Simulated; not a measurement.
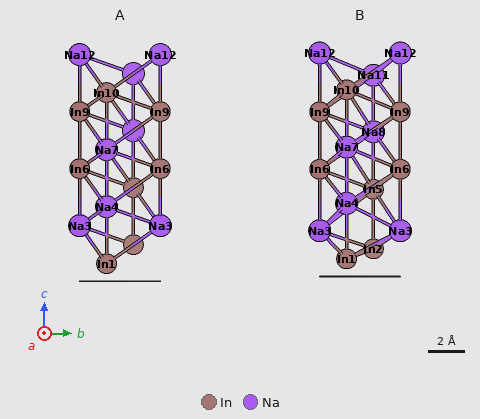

Two geometries of a slab of composition NaIn (cut from the Fd-3m phase), drawn at one scale. One is the start of a relaxation, the other its converged end. Style: ball-and-stick. Shown: the 2 × 1 repeat of the cell, outlined in the plane, without the vacuum, along the a axis.

Method: DFT PBE, scalar-relativistic, plane waves, PAW. (plane-wave cutoff 420 eV; k-point mesh 9 × 9 × 1; occupations gaussian; smearing width 0.1 eV; no spin polarisation; dipole correction; atoms relaxed in a fixed cell; force threshold 0.02 eV/Å; at most 60 steps)

> Which of the two is the end point?

Structure B is the relaxed one. Case: (1 1 1) slab, atoms relaxed. The slab is the (1 1 1) face of NaIn. Na3 moves most relative to the layer's centre: 0.29 Å along the normal (−c). By element the largest moves are Na 0.29 Å, In 0.27 Å. The cell stays as it was. Among the contacts that change: In1–Na3 3.731 → 3.439 Å, Na3–In6 3.231 → 3.477 Å, Na3–Na4 3.231 → 3.416 Å, In5–Na7 3.731 → 3.875 Å. The energy falls by 0.171 eV per cell of the calculation in 4 geometry steps. Largest force component: 0.42 eV/Å at the start, 0.015 eV/Å at the end. The run took about 6 core-minutes on a shared host.
